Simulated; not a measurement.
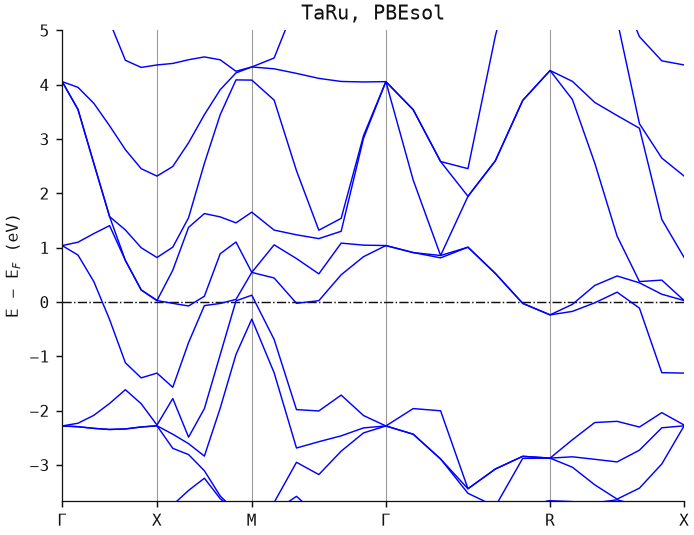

Band structure. Energies are counted from the Fermi level. The path has few k points, so lines between them are rough.

> Which Bravais lattice do the labels of the path belong to?

A simple cubic lattice: the path Γ–X–M–Γ–R–X runs through the special points of its Brillouin zone.

System: CsCl-type TaRu, space group Pm-3m, 2 atoms in the cell; cubic a = 3.187 Å.

Method: PBEsol, all-electron LAPW, no spin polarisation, no spin-orbit coupling, 6×6×6 k mesh, Fermi-Dirac smearing of 0.05 eV.

> Is there a gap at the Fermi level?

A metal: bands cross the Fermi level along this path.

Spin-orbit coupling is left out, which matters for Ta. The k mesh is thin for a metal, so its Fermi level is uncertain. The cell is at −11 GPa in this functional. Bands are joined in order of energy, so crossings between the computed points show as kinks or gaps.

Time and hardware: the PBEsol band structure behind this (2 atoms in its input) needed 32 s (wall time) on one thread of Intel Xeon at 2.5 GHz (Skylake/Cascade Lake), with a peak memory of 0.33 GiB. The host was shared with other jobs. The program was a development build.
